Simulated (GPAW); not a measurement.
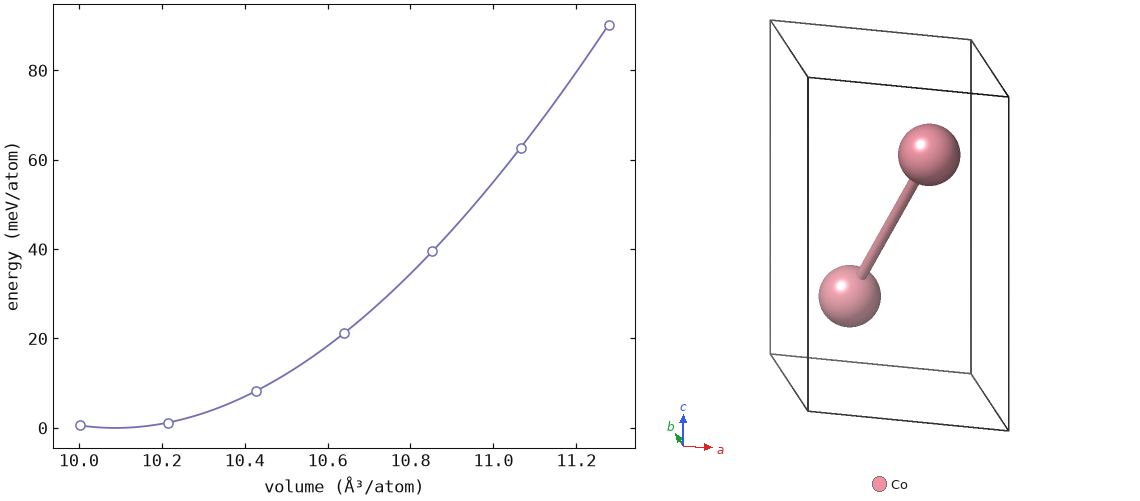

The picture above shows the energy against volume for Co, space group P6_3/mmc (No. 194). The conventional cell is drawn beside the plot.

Starting cell:
```xyz
2
Lattice="2.4720 0.0000 0.0000 -1.2360 2.1408 0.0000 0.0000 0.0000 4.0211" Properties=species:S:1:pos:R:3 pbc="T T T"
Co    1.2360    0.7136    3.0159
Co    0.0000    1.4272    1.0053
```

Calculation (GPAW 26.7.0): PAW DFT in plane waves, on a grid or in atomic orbitals, collinear spins; energies at scaled volumes of the given cell, shape and fractions fixed, counted from the fit's minimum, third-order Birch-Murnaghan fit. Level: LDA, collinear spin.

| setting | value |
| --- | --- |
| k mesh | 10×10×6 |
| occupations | Fermi–Dirac |
| smearing width | 0.05 eV |
| potentials | GPAW PAW data sets (gpaw data 1.2.1) |
| wave cutoff | 600 eV |
| program settings | basis pw |

Question: How stiff is the solid, and where is its volume at rest?

Answer: A third-order Birch–Murnaghan fit gives V0 = 10.09 Å³/atom, B0 = 244 GPa and B′ = 3.5.

Note: the atomic fractions, and in a volume scan the shape, are frozen while scaling, which makes layered, chain and framework solids too stiff.

The LDA equation of state behind this (2 atoms in its input) took 3.9 min on one thread of Arm Neoverse V2. The host was shared, so the time is rough.
